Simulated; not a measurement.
CdTe: several calculations on one system

### Relaxation

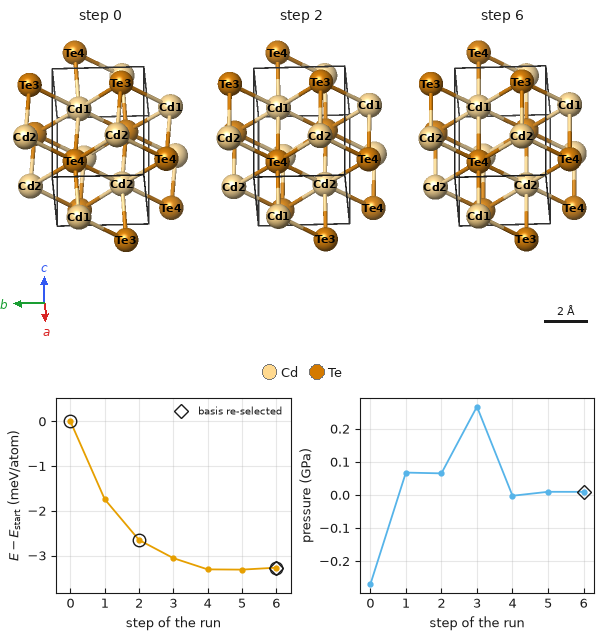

Frames of a relaxation of solid CdTe (set up in Cmcm), marked on the history of the run. Style: ball-and-stick. Shown: the cell of the calculation, from a free direction.

Theory: DFT PBE, scalar-relativistic, plane waves, PAW. (plane-wave cutoff 420 eV; k-point mesh 10 × 10 × 8; occupations gaussian; smearing width 0.1 eV; no spin polarisation; cell and atoms relaxed; force threshold 0.005 eV/Å; at most 80 steps)

**What happens along the run?**

After 5 accepted moves (6 points after the start) the energy has fallen by 3.3 meV per atom. The largest force component left free by the constraints goes from 0.037 to 0.00019 eV/Å. Pressure: −0.27 GPa at the start and 0.01 GPa at the end. At 1 point the geometry stayed and the basis and grid were re-selected for the new cell (energy shift of less than 0.05 meV per atom at most each time). The largest moves relative to the cell, 0.16 Å, are those of Cd1 and Cd2. Cd1 goes along [−1 1 0]. Largest moves by element: Cd 0.16 Å, Te 0.10 Å. The volume changes by −0.6 %, with a = b 4.356 → 4.327 Å (−0.7 %), c 6.091 → 6.135 Å (+0.7 %), γ 90.5° → 90.0°. Among the contacts that change: Cd1–Te3 3.162 → 3.060 Å, Cd1–Te3 (another image) 3.027 → 3.060 Å, Cd1–Te4 3.057 → 3.068 Å, Cd1–Te3 (another image) 3.066 → 3.059 Å. Among the angles between lasting bonds that change: Te4–Cd1–Te4 170.0° → 180.0°, Cd2–Te3–Cd2 170.0° → 180.0°, Te3–Cd1–Te4 85.0° → 90.0°. The space group (tolerance 0.01 Å) goes from Cmcm (No. 63) to I4/mmm (No. 139). The run took 20 s on 4 threads of AMD EPYC 9R45 96-Core Processor (Zen 5) (shared host), peak memory 0.89 GiB. Energy changes below include the shifts from bases selected anew. From step 0 to 2: Cd atoms move most (0.11 Å), volume −0.7 %, energy −2.7 meV per atom. From step 2 to 6: Cd atoms move most (0.05 Å), energy −0.6 meV per atom.

```
step  E − E(0), meV/atom  largest force component, eV/Å  pressure, GPa  volume, Å³/atom                      note
   0                0.00                         0.0373          -0.27           28.888                          
   1               -1.74                         0.0588           0.07           28.710                          
   2               -2.65                         0.0552           0.07           28.700                          
   3               -3.06                         0.0270           0.27           28.563                          
   4               -3.31                         0.0022           0.00           28.721                          
   5               -3.31                         0.0002           0.01           28.714                          
   6               -3.27                         0.0002           0.01           28.714  same geometry, new basis
```

### Dynamics

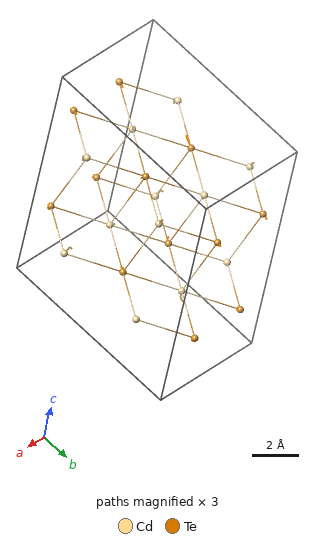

A Born-Oppenheimer molecular dynamics run of a 16-atom cell of CdTe (set up in Cmcm), 96 fs long. Lines trace each atom's path, in the colour of its element; spheres stand at the starting positions. The excursions are magnified 3 times. Seen slightly off an axis in the simulation cell.

Level of theory: DFT PBE, scalar-relativistic, plane waves, PAW. Run with plane-wave cutoff 420 eV; k-point mesh 4 × 4 × 4; Fermi-Dirac smearing 0.05 eV; Langevin thermostat (NVT); set temperature 150 K; time step 3 fs; friction 0.02 per fs.

The input:
```yaml
crystal:
  lattice:
    - [6.1182348903, -6.1197045904, 0.0]
    - [6.1182348903, 6.1197045904, 0.0]
    - [-6.1182348903, 0.0, 6.1351537027]
  atoms:
    - { symbol: Cd, position: [0.5000511771, 0.7499488229, 0.75] }
    - { symbol: Cd, position: [0.5000511771, 0.2499488229, 0.75] }
    - { symbol: Cd, position: [5.11771e-05, 0.7499488229, 0.75] }
    - { symbol: Cd, position: [5.11771e-05, 0.2499488229, 0.75] }
    - { symbol: Cd, position: [0.4999488229, 0.2500511771, 0.25] }
    - { symbol: Cd, position: [0.4999488229, 0.7500511771, 0.25] }
    - { symbol: Cd, position: [0.9999488229, 0.2500511771, 0.25] }
    - { symbol: Cd, position: [0.9999488229, 0.7500511771, 0.25] }
    - { symbol: Te, position: [0.7500330117, 0.4999669883, 0.75] }
    - { symbol: Te, position: [0.7500330117, 0.9999669883, 0.75] }
    - { symbol: Te, position: [0.2500330117, 0.4999669883, 0.75] }
    - { symbol: Te, position: [0.2500330117, 0.9999669883, 0.75] }
    - { symbol: Te, position: [0.2499669883, 0.5000330117, 0.25] }
    - { symbol: Te, position: [0.2499669883, 3.30117e-05, 0.25] }
    - { symbol: Te, position: [0.7499669883, 0.5000330117, 0.25] }
    - { symbol: Te, position: [0.7499669883, 3.30117e-05, 0.25] }
basis:
  ecutwfc: 420
kpoints:
  mp_grid: { grid: [4, 4, 4], shift: [0.5, 0.5, 0.5] }
hamiltonian:
  xc: pbe
scf:
  occupations: { method: fermi_dirac, width: 0.05 }
  lower_state_search: "off"
  convergence: { dr2_threshold: 1.0e-07 }
output:
  forces: true
  stress: true
md:
  timestep: 3.0
  n_steps: 32
  ensemble: nvt_langevin
  temperature: 150.0
  initial_velocities: maxwell_boltzmann
  seed: 58612
  friction: 0.02
```

Run as
```bash
dft run input.yaml --threads 4 --pin off --max-ram 9216MiB --backend cpu --events-out ev --progress --plain --runs-dir out
```

### How do the atoms move?

In the second half of the run the atoms are, in the root-mean-square, this far from where they began (common drift taken out): Te 0.09 Å, Cd 0.08 Å. The run lasts only 96 fs, too short to tell vibration from diffusion.

The run took 8.2 min on 4 threads of AMD EPYC 9R45 96-Core Processor (Zen 5) (shared host), peak memory 4 GiB.

### Dynamics

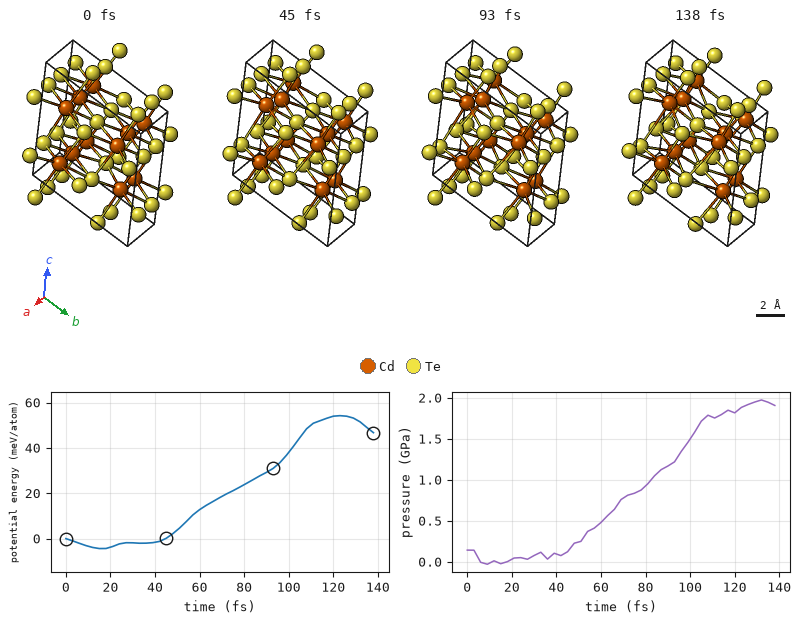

Molecular dynamics of a 16-atom cell of CdTe, 138 fs long. It starts from the last geometry of an earlier run, with fresh velocities. Frames and the history of the run. The picture is a ball-and-stick view of the simulation cell, seen slightly off an axis. Bonds to atoms that aren't drawn are left out.

Theory: DFT PBE, scalar-relativistic, plane waves, PAW. Settings: plane-wave cutoff 420 eV; k-point mesh 4 × 4 × 4; Fermi-Dirac smearing 0.0948 eV; volume 1.03 times that of the reference cell; Langevin thermostat (NVT); set temperature 1100 K; time step 3 fs; friction 0.02 per fs.

> Describe the run.

The mean temperature in the second half is 910 K (standard deviation 110 K). The potential energy still changes at the end, so equilibrium isn't shown. The potential energy in the second half lies on average 39.3 meV per atom above the first frame. The mean pressure there is 1.5 GPa. Root-mean-square distances from the starting positions over the second half, with the common drift of all atoms taken out: Te 0.33 Å, Cd 0.29 Å. The run lasts only 138 fs, too short to tell vibration from diffusion.
